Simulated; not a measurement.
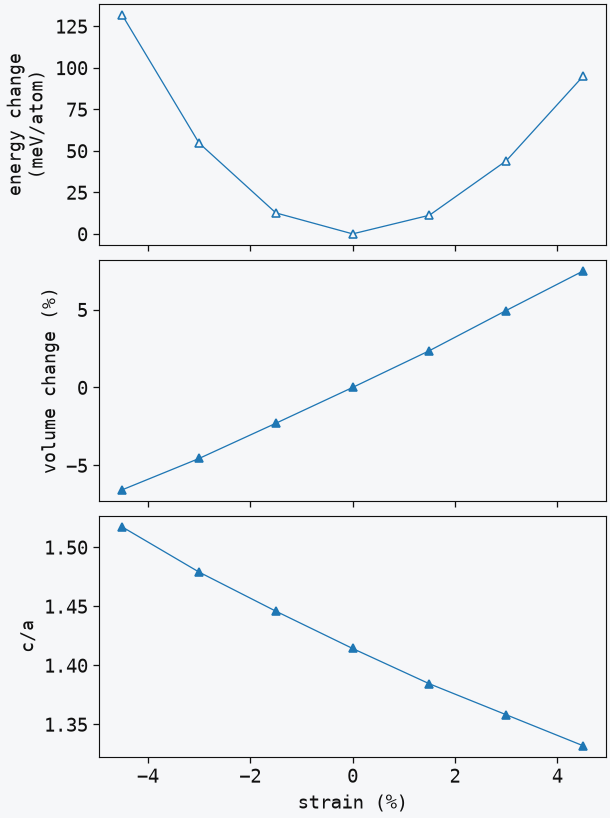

Calculation: energy, stress and cell of a relaxed crystal along a series of strains, atoms and what the cell freedom names relaxed within the symmetry; plane waves with PAW datasets, Γ-centred k mesh; energies extrapolated to zero smearing. Level: PBEsol, no spin polarisation.

- wave cutoff: 420 eV
- k mesh: 16×16×12
- occupations: Gaussian
- smearing width: 0.1 eV
- strain kind: biaxial in the ab plane
- cell freedom: length and tilt of c free

Cell as given: a = 3.094 Å, b = 3.094 Å, c = 4.376 Å, α = 90.00°, β = 90.00°, γ = 90.00°; 4 atoms.

**Figure.** Energy change, volume change and c/a against strain for TaN, space group Fm-3m (No. 225).

The energy rises on both sides of the starting structure, which is therefore the lowest of these points. The energy change is 132 meV/atom at strain −4.5 % and 95 meV/atom at 4.5 %; the lowest computed point is at strain 0.0 % (0 meV/atom), in a single well. The volume change rises from −6.57 % at strain −4.5 % to 7.47 % at 4.5 %. The c/a falls from 1.5171 at strain −4.5 % to 1.3319 at 4.5 %. The solid is metallic at every point.

Keep in mind: given cell holds a small stress on this mesh.

Wall times with 4 atoms in the input: PBEsol single point, 8.9 s on one thread of Intel Xeon 6975P-C (Granite Rapids); PBEsol cell relaxation (6 runs), 18 to 41 s each on one thread of AMD EPYC 9R45 (Zen 5). Each time covers all that its run computed. The hosts were shared, and the program was a development build.
